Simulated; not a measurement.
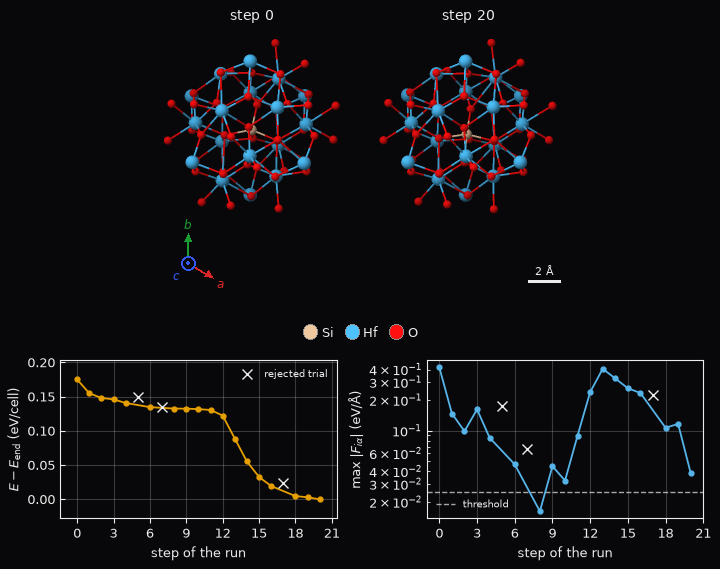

First and last geometry of a relaxation of a defect cell of composition Hf15SiO32 (cell charge +1), with the history of the run. The picture is a ball-and-stick view of the atoms within 5.8 Å of the atom that moves most (axes of the cell of the calculation (origin shifted)), seen along the c axis.

Case: Si on a Hf site (a), charge +1, atoms relaxed at the host's cell.

All numbers below come from DFT PBE, scalar-relativistic, plane waves, PAW. Settings: plane-wave cutoff 420 eV; k-point mesh 2 × 2 × 2; occupations gaussian; smearing width 0.01 eV; mesh shifted by (0.5, 0.5, 0.5); collinear spin; atoms relaxed in a fixed cell; force threshold 0.025 eV/Å; at most 45 steps.

### Did the run converge, and what did it change?

The run was cut off at its time limit before the relaxation converged, so the last structure is only a point on the way. After 17 accepted moves (20 points after the start) the energy has fallen by 0.175 eV per cell of the calculation. The largest force component goes from 0.42 to 0.038 eV/Å. The line search rejected the trial steps at points 5, 7, 17 of the run, counted from 0. The forces were under the threshold at step 8 (counted from 0), but the run went on from there. The largest moves, 0.32 Å, are those of Si and O atoms. Largest moves by element: Si 0.32 Å, O 0.32 Å, Hf 0.10 Å. The lattice vectors keep their values. Some distances before and after: O–Si 2.374 → 1.889 Å, Hf–O 2.300 → 2.704 Å, Hf–O 2.928 → 2.610 Å, Hf–O 2.225 → 2.370 Å. New near contacts form, among them: O–Si (2.37 → 1.89 Å). Among the angles between lasting bonds that change: Si–O–Hf 124.8° → 139.4°, O–Si–O 87.5° → 74.8°, Hf–O–Hf 100.6° → 90.5°.

| step | E − E(0), meV/atom | largest force component, eV/Å | note |
| --- | --- | --- | --- |
| 0 | 0.00 | 0.4189 |  |
| 1 | -0.42 | 0.1478 |  |
| 2 | -0.56 | 0.0990 |  |
| 3 | -0.61 | 0.1625 |  |
| 4 | -0.72 | 0.0855 |  |
| 5 | -0.55 | 0.1745 | rejected |
| 6 | -0.84 | 0.0468 |  |
| 7 | -0.84 | 0.0665 | rejected |
| 8 | -0.89 | 0.0162 |  |
| 9 | -0.89 | 0.0449 |  |
| 10 | -0.90 | 0.0324 |  |
| 11 | -0.93 | 0.0898 |  |
| 12 | -1.10 | 0.2398 |  |
| 13 | -1.80 | 0.4067 |  |
| 14 | -2.50 | 0.3268 |  |
| 15 | -2.97 | 0.2619 |  |
| 16 | -3.25 | 0.2352 |  |
| 17 | -3.16 | 0.2224 | rejected |
| 18 | -3.55 | 0.1072 |  |
| 19 | -3.59 | 0.1169 |  |
| 20 | -3.65 | 0.0385 |  |

Limits of the set-up: the cell is charged, on a uniform background, and energies carry no finite-size correction.

Timing: the PBE relaxation behind this (48 atoms in its input) was stopped at its time limit after 42 min of wall time on 4 threads of AMD EPYC 7B13 (Zen 3), with a peak memory of 4.2 GiB. The command was `dft run input.yaml --threads 4 --pin off --max-ram 10240MiB --backend cpu --events-out ev --progress --plain --runs-dir out`. The machine was shared with other jobs. The program was a development build.
